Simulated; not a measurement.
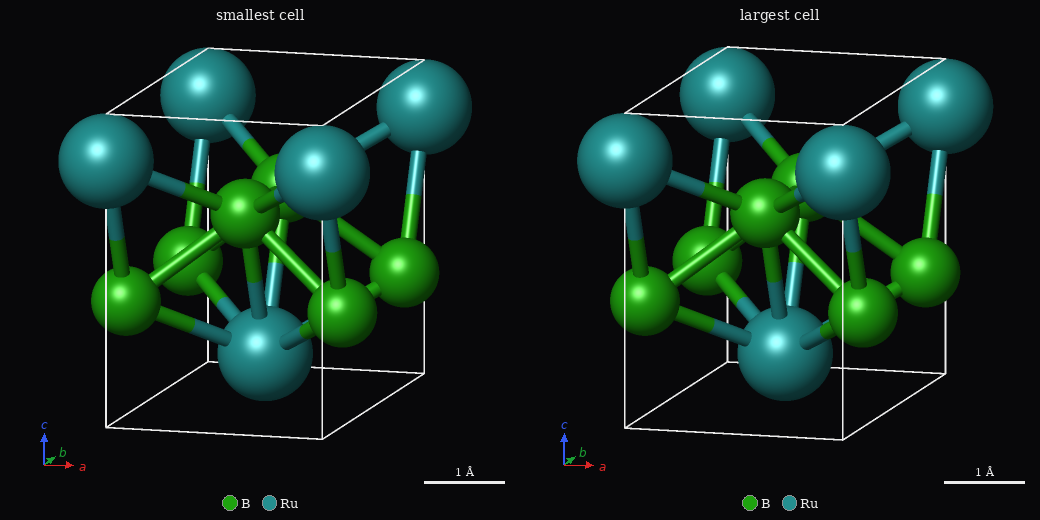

B₂Ru, space group Pmmn (No. 59), relaxed (cell and atoms, zero pressure) with four choices of dispersion term on top of PBEsol; the smallest and the largest of the relaxed conventional cells are drawn to one scale (sticks follow a distance rule). The start was a structure as deposited in the Crystallography Open Database.

Alike in all runs: unnamed code; functional PBEsol; potentials built-in PAW; cutoff 420 eV; k mesh 9 × 6 × 7 on the run's cell of 6 atoms; occupations fermi-dirac, width 0.05 eV; no spin polarisation; no spin-orbit coupling. All runs are metallic.

```tsv
level	volume (Å³/atom)	a (Å)	b (Å)	c (Å)
D3(BJ)-ATM	?	?	?	?
D3(BJ)	8.67	2.827	4.595	4.006
D4	8.73	2.836	4.605	4.009
none	8.84	2.850	4.623	4.025
```

Question: What does D3(BJ)-ATM give?

Answer: Volume 8.71 Å³/atom; a 2.833 Å; b 4.602 Å; c 4.011 Å. That is between D3(BJ) and D4 in volume.

Question: Order the levels by the relaxed volume, smallest first.

Answer: D3(BJ) (8.67 Å³/atom), D3(BJ)-ATM (8.71 Å³/atom), D4 (8.73 Å³/atom), none (8.84 Å³/atom). Rows within a few tenths of a per cent can't be told apart.

Caveat: the plane-wave basis is chosen anew once the cell has moved, so the energies of steps on either side of that aren't comparable; pairwise dispersion terms can overbind metals strongly.

Run times: 4 timed runs behind this (inputs of 6 atoms) took 97 s to 2.1 min of wall time each, on 2 threads of Intel Xeon at 2.5 GHz (Skylake/Cascade Lake). For example: PBEsol cell relaxation, 97 s; PBEsol+D4 cell relaxation, 1.9 min; PBEsol+D3(BJ) cell relaxation, 2 min. Each time covers all that its run computed. The hosts were shared, so the times are rough. The program was a development build.
